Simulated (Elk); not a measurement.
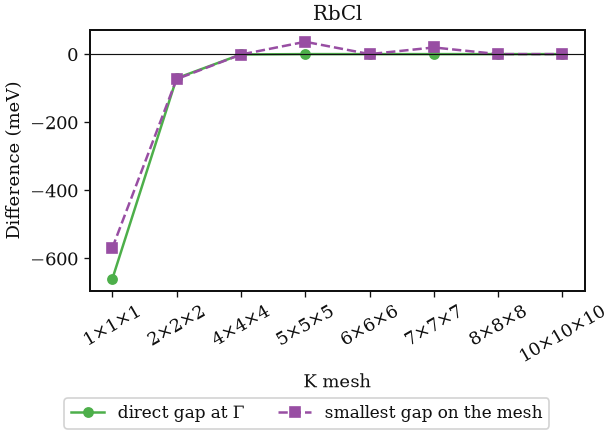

Gaps of CsCl-type RbCl, space group Pm-3m (No. 221), 2 atoms in the cell (cubic a = 3.936 Å) as the k mesh is raised, all else fixed. The plot shows differences from the last run, and for the smallest gap from the finest mesh that holds both band edges. Method: PBE, all-electron APW+lo, no spin polarisation, no spin-orbit coupling, Fermi-Dirac smearing of 0.05 eV (Elk).

Which k mesh is enough for 10 meV?

Answer. The direct gap at Γ starts −661 meV from the last run and stays within 10 meV of it from 4×4×4 on. The smallest gap needs the band edges (M and Γ) on the mesh. The meshes that have them give 4.911 eV (2×2×2), 4.983 eV (4×4×4), 4.984 eV (6×6×6), 4.984 eV (8×8×8) and 4.984 eV (10×10×10), the last being the best value; the others give 4.414 eV (1×1×1), 5.021 eV (5×5×5) and 5.004 eV (7×7×7).

| k mesh | direct gap at Γ (eV) | smallest gap on the mesh (eV) |
| --- | --- | --- |
| 1×1×1 | 4.415 | 4.414 |
| 2×2×2 | 5.005 | 4.911 |
| 4×4×4 | 5.075 | 4.983 |
| 5×5×5 | 5.076 | 5.021 |
| 6×6×6 | 5.076 | 4.984 |
| 7×7×7 | 5.076 | 5.004 |
| 8×8×8 | 5.076 | 4.984 |
| 10×10×10 | 5.076 | 4.984 |

LDA, GGA and most meta-GGA functionals understate gaps. The usual form of RbCl is rocksalt.

Time and hardware: 8 timed runs behind this took 2.7 to 9.5 s of wall time each (median 4.4 s), on 4 threads of Arm Neoverse V2. Launch command: `OMP_NUM_THREADS=4 elk`. The hosts were shared with other jobs.
